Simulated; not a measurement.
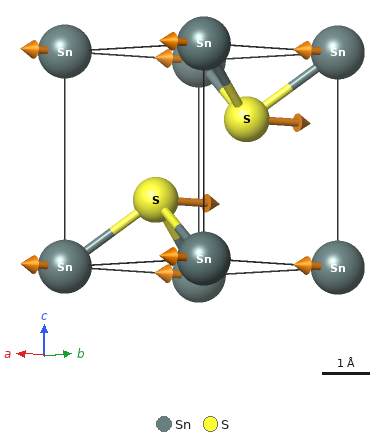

The lowest optical mode of solid SnS₂ relaxed at 40 GPa, space group P-3m1 (No. 164), at the zone centre. The orange arrows are the displacements of the atoms (eigenvector over the root of the mass), of arbitrary overall length and sign. A ball-and-stick model of the cell of the calculation, seen from a free direction.

Computed with DFT PBE+D3(BJ), scalar-relativistic, plane waves, PAW.

Input file:
```yaml
crystal:
  lattice:
    - [3.3960704816, 0.0, 0.0]
    - [-1.6980352408, 2.9410833101, 0.0]
    - [0.0, 0.0, 4.6628612977]
  atoms:
    - { symbol: Sn, position: [0.0, 0.0, 0.0] }
    - { symbol: S, position: [0.6666666667, 0.3333333333, 0.3120644207] }
    - { symbol: S, position: [0.3333333333, 0.6666666667, 0.6879355793] }
basis:
  ecutwfc: 420
kpoints:
  mp_grid: { grid: [12, 12, 10] }
hamiltonian:
  xc: pbe
  dispersion: d3bj
scf:
  occupations: { method: fermi_dirac, width: 0.15 }
output:
  eigenvalues: true
phonons:
  method: dfpt
  eigenvectors: true
```

Launched with:
```bash
dft run input.yaml --threads 1 --pin off --max-ram 3072MiB --backend cpu --events-out ev --progress --plain --runs-dir out
```

The frequencies depend somewhat on the k-mesh and the smearing.

Is this crystal at a minimum with respect to the drawn distortion?

Answer. Yes: this softest mode has a real frequency, and so have all others here. That speaks for this wave vector alone: the rest of the zone isn't judged here. This is the E_u mode (doubly degenerate; one member of the set is drawn) at 282 cm⁻¹, the lowest optical level, infrared-active by symmetry. The S sublattice moves against the Sn sublattice, along a; the kinetic energy is shared as S 65 %, Sn 35 %. In this calculation the crystal has no gap, so free carriers would screen its infrared response.

The PBE+D3(BJ) phonon run behind this took 85 s on one thread of Intel Xeon Platinum 8488C (Sapphire Rapids), with a peak memory of 1.3 GiB. The host was shared, and the program was a development build.
